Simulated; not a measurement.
```
Li S
1.0
     2.77076    2.77076    0.00000
    -2.77076    2.77076    0.00000
     0.00000    0.00000    5.71041
Li S
4 2
Direct
  0.00000 0.50000 0.75000
  0.50000 0.00000 0.25000
  0.50000 0.00000 0.75000
  0.00000 0.50000 0.25000
  0.00000 0.00000 0.00000
  0.50000 0.50000 0.50000
```

Space group I4/mmm; changed on purpose from its base cell (in-plane strain -0.02, out-of-plane length and atoms relaxed by PAW).

These are results of an electronic-structure code, DFT, PBEsol, PAW with the program's default frozen-core files, scalar-relativistic; relaxation of cell and atoms, not measurements.

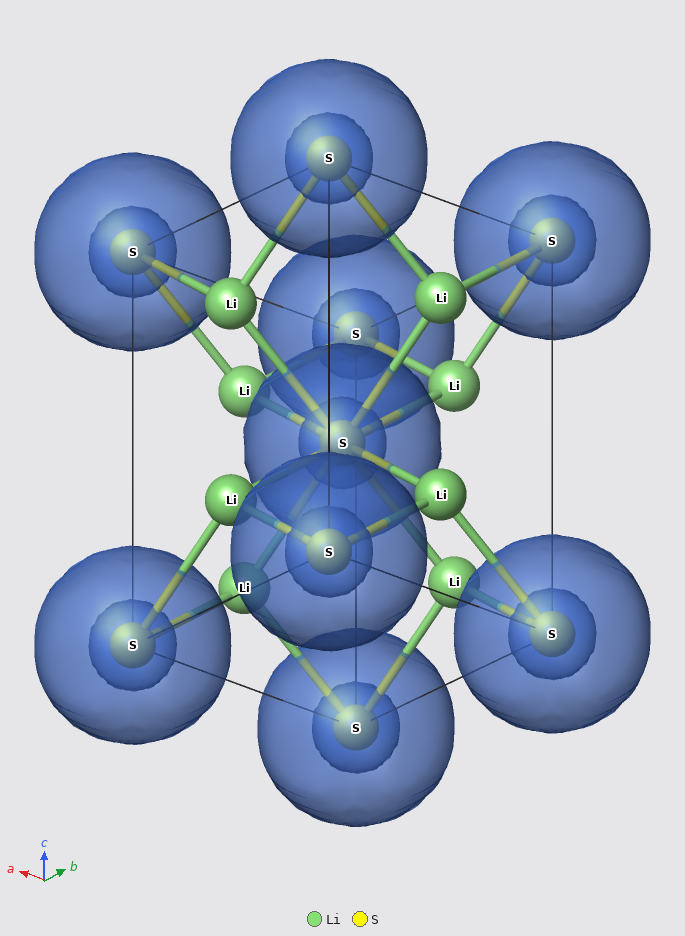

Li2S. Isosurface of the ELF at 0.75 (blue), seen at an oblique angle. Core shells and regions of very low density are left out. Sticks mark near contacts.

> Identify the bonds, lone pairs and shells in this picture.

At this value the surface marks out two regions wrapped around S (the valence shell of each), counted in one cell of 6 atoms. Regions shared between cells count once. Profiles from the grid: Li–S (2.42 Å): the ELF peaks at about 0.85 in the valence shell of S, 0.9 Å from its nucleus, and falls to about 0 next to Li; a largely ionic contact.

The PBEsol relaxation behind this (3 atoms in its input) needed 6.2 s on one thread of Arm Neoverse V1, with a peak memory of 0.32 GiB. Command: `dft run input.yaml --threads 1 --pin off --max-ram 3072MiB --backend cpu --events-out ev --progress --plain --runs-dir out`. The host was shared, so the time is rough. The program was a development build.
